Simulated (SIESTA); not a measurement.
## Energy of Zn along an even scaling of the cell

System: Zn (C2/m, 3 atoms in the cell).
Method: Kohn-Sham DFT of a periodic cell, PBEsol, PseudoDojo 0.4 standard, converted to PSML, no spin polarisation (SIESTA 5.4.2).

The 7 runs differ only in the geometry, by an even scaling of the cell at fixed fractional positions. The structure derives from a Materials Project entry.

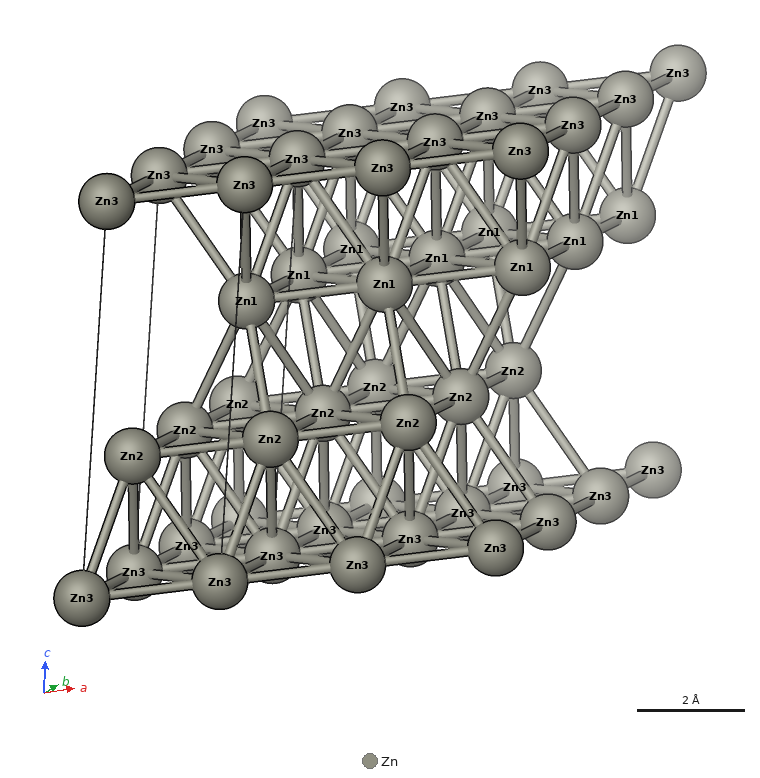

Figure 1. The structure of run 4 (ball-and-stick view of the reduced cell, repeated 3 × 3 × 1, seen slightly off an axis; atoms are numbered from 1 in the order of the input). An atom can appear more than once, as a periodic image.

### Input of run 4
```
SystemName                      Zn
SystemLabel                     Zn
NumberOfSpecies                 1
NumberOfAtoms                   3
%block ChemicalSpeciesLabel
  1  30 Zn
%endblock ChemicalSpeciesLabel

LatticeConstant                 1.0 Ang
%block LatticeVectors
     2.2681701736    -1.3084870100     0.0000000000
     2.2681701736     1.3084870100     0.0000000000
    -1.5917165425     0.0000000000     7.3004081919
%endblock LatticeVectors
AtomicCoordinatesFormat         Fractional
%block AtomicCoordinatesAndAtomicSpecies
     0.7780178600     0.7780178600     0.3345049800  1  Zn
     0.2219821400     0.2219821400     0.6654950200  1  Zn
     0.0000000000     0.0000000000     0.0000000000  1  Zn
%endblock AtomicCoordinatesAndAtomicSpecies

%block kgrid.MonkhorstPack
   12   0   0  0.0
    0  12   0  0.0
    0   0   4  0.0
%endblock kgrid.MonkhorstPack
XC.Functional                   GGA
XC.Authors                      PBEsol
PAO.BasisSize                   DZP
PAO.EnergyShift                 0.003 Ry
Mesh.Cutoff                     800 Ry
OccupationFunction              FD
ElectronicTemperature           0.05 eV
MaxSCFIterations                120
SCF.MustConverge                false
SCF.Mixer.Method                Pulay
SCF.Mixer.Weight                0.25
SCF.Mixer.History               8
SCF.DM.Tolerance                5.0e-05
SCF.H.Tolerance                 1.0e-03 eV
WriteForces                     true
Charge.Mulliken                 end
%block PAO.Basis
  Zn 5
  n=3 0 2
    2.276 0.000
  n=4 0 2
    6.317 0.000
  n=3 1 2
    2.537 0.000
  n=4 1 1
    6.317
  n=3 2 2
    4.164 0.000
%endblock PAO.Basis
```

Command:
```bash
siesta Zn.fdf > Zn.out 2>&1
```

Run 3 differs from it as follows:
```diff
-     2.2681701736    -1.3084870100     0.0000000000
-     2.2681701736     1.3084870100     0.0000000000
-    -1.5917165425     0.0000000000     7.3004081919
+     2.2529470963    -1.2997049534     0.0000000000
+     2.2529470963     1.2997049534     0.0000000000
+    -1.5810335593     0.0000000000     7.2514106874
```

### Results, with one run withheld

```tsv
run	volume per atom (Å³)	free energy per atom, from the lowest run given (meV)	pressure (GPa)
1	13.578	2.83	2.93
2	13.867	0.00	0.15
3	14.156	?	?
4	14.444	7.47	−3.67
5	14.733	15.36	−5.19
6	15.022	26.54	−7.22
7	15.311	41.05	−8.68
```

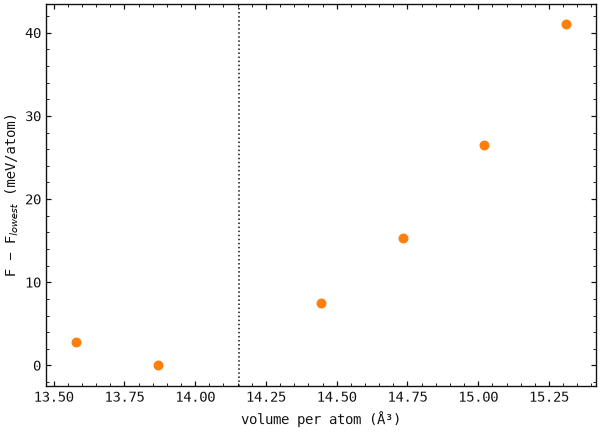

Figure 2. Free energy per atom of the runs given; the dotted line marks run 3.

Estimate the energy of run 3 from the others.

A cubic polynomial in V^(−2/3) (the Birch–Murnaghan form), fitted to the 6 runs given, misses them by at most 0.43 meV per atom. With x = V^(−2/3) − 0.16840 Å⁻², it reads F = 7.6851 − 3185.3 x + 3.4468e+05 x² − 2.6809e+05 x³ (meV per atom). At run 3 it gives 1.89 meV per atom, and the run itself gives 2.05. The slope of the fit gives a pressure −dF/dV of −1.90 GPa there, and the run prints −2.24 GPa. The two needn't agree exactly: the fit is approximate, and the printed stress carries an error of its own. The fit has its minimum at 13.892 Å³ per atom, where V d²F/dV² gives 105 GPa. Cell shape and fractional positions are held, so this is the stiffness under even scaling; the relaxed bulk modulus wasn't computed.

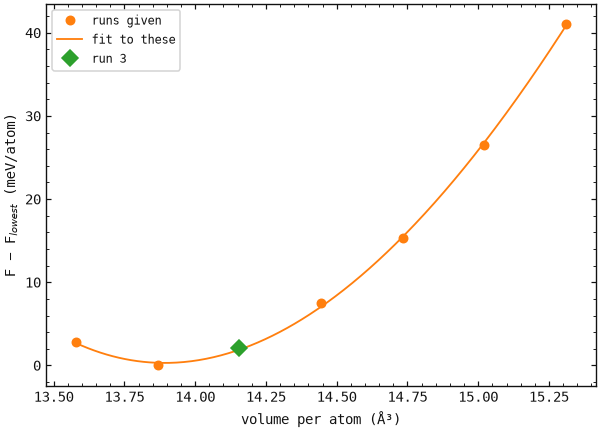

Figure 3. The fit and the withheld run.

### Some lines of the output (run 3)
```
[...]
outcell: Cell volume (Ang**3)        :     42.4667
stepf: Fermi-Dirac step function
siesta: Etot    =    -17038.724228
siesta: FreeEng =    -17038.729552
        iscf     Eharris(eV)        E_KS(eV)     FreeEng(eV)     dDmax    Ef(eV) dHmax(eV)
siesta: E_KS(eV) =           -17052.7506
siesta: E_KS - E_eggbox =    -17052.7506
siesta: Etot    =    -17052.750569
siesta: FreeEng =    -17052.756655
siesta:         Fermi =      -0.161332
siesta: Cell volume =         42.466676 Ang**3
    Orbital volume contribution        =           1.610764 eV
```

Notes: Points of doubt noted for this run: mulliken charges of long orbitals; valence orbitals made in semicore potential. With a small basis of atomic orbitals these values can differ much from converged plane-wave results.

Run times: 7 timed runs behind this (PBEsol single point; inputs of 3 atoms) needed 27 to 33 s of wall time each (median 30 s), on one thread of Arm Neoverse V2. The hosts were shared with other jobs, which can slow a run.
